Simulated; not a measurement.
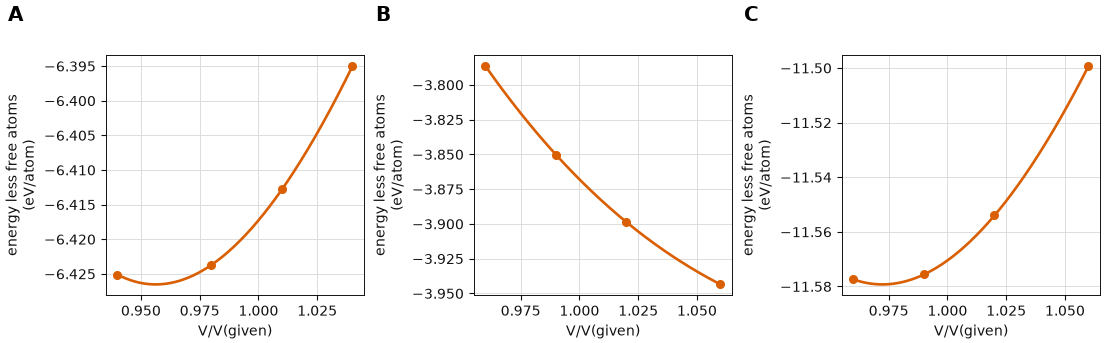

Each panel shows the energy less free atoms against V/V(given) for one of these solids: InSb, Pmmn (No. 59), 23.4 Å³/atom; NbH₂, Fm-3m (No. 225), 7.9 Å³/atom; NbN, P6_3/mmc (No. 194), 10.6 Å³/atom.

Calculation: periodic Kohn-Sham DFT of a crystal at fixed atoms, scaled to the stated factor times the given cell; pressure positive in compression, energy less spherical unpolarised free atoms. Level: LDA.

Question: Which panel belongs to which solid?

Answer: A is NbH₂ (energy less free atoms from −6.4251 eV/atom to −6.3950 eV/atom); B is InSb (energy less free atoms from −3.9435 eV/atom to −3.7865 eV/atom); C is NbN (energy less free atoms from −11.5774 eV/atom to −11.4993 eV/atom).

For InSb, limits of the calculation: no spin-orbit coupling on heavy atoms; the volumes run don't bracket the minimum of the energy, so any equilibrium value is extrapolated; the atomic fractions, and in a volume scan the shape, are frozen while scaling, which makes layered, chain and framework solids too stiff.

For NbN, limits of the calculation: the atomic fractions, and in a volume scan the shape, are frozen while scaling, which makes layered, chain and framework solids too stiff.

Cost: 12 timed runs behind this (inputs of 3 to 4 atoms) took 19 s to 2.7 min of wall time each (median 78 s), on one thread of Arm Neoverse V1 or Intel Xeon Platinum 8259CL (Skylake/Cascade Lake). The hosts were shared, so the times are rough. The program was a development build.
